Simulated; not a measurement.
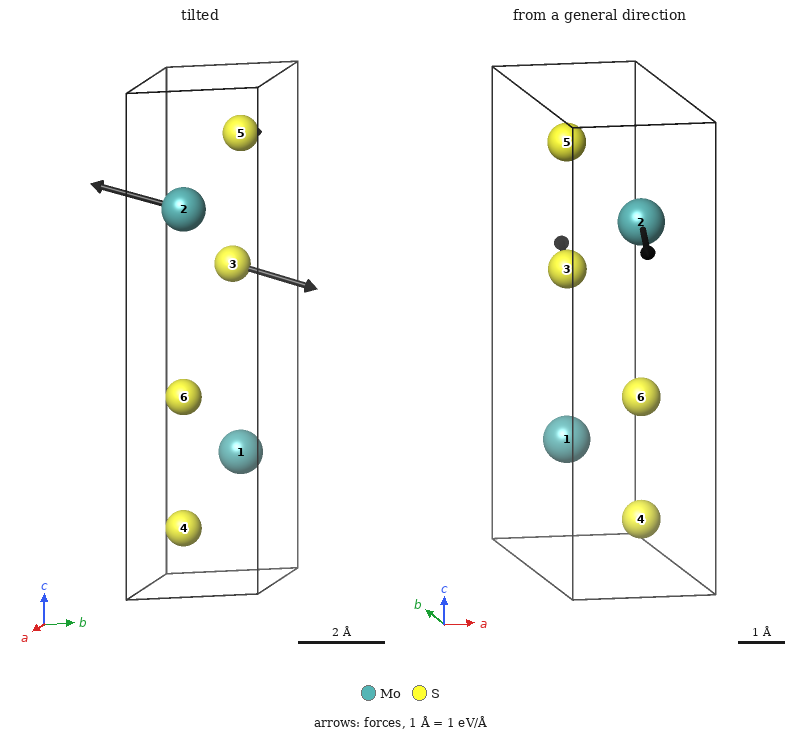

A spheres-only rendering, viewed slightly off an axis and from a general direction. The frame is the simulation cell; atoms at its boundary are shown with their periodic copies. The arrows are the computed forces on the atoms.

System: MoS2. Method used: DFT PBE+D3(BJ), scalar-relativistic, plane waves, PAW. It ran with a kinetic-energy cutoff of 420 eV, a 12×12×4 sampling of the Brillouin zone, Gaussian smearing of 0.05 eV, no spin polarisation.

Q: Are the forces small enough to call this converged?

A: No. The atoms still feel forces of up to about 1.9 eV/Å, far above a usual threshold of 0.01 to 0.03 eV/Å.

It goes back to a structure as deposited in the Crystallography Open Database. The cell was then strained or its atoms displaced on purpose. A calculation with the program used it as input.

Timing: a run of the PBE+D3(BJ) single point behind this (6 atoms in its input) took 18 s (wall time) on 2 threads of Intel Xeon Platinum 8259CL (Skylake/Cascade Lake), with a peak memory of 0.7 GiB. The host was shared, so the time is rough. The program was a development build.
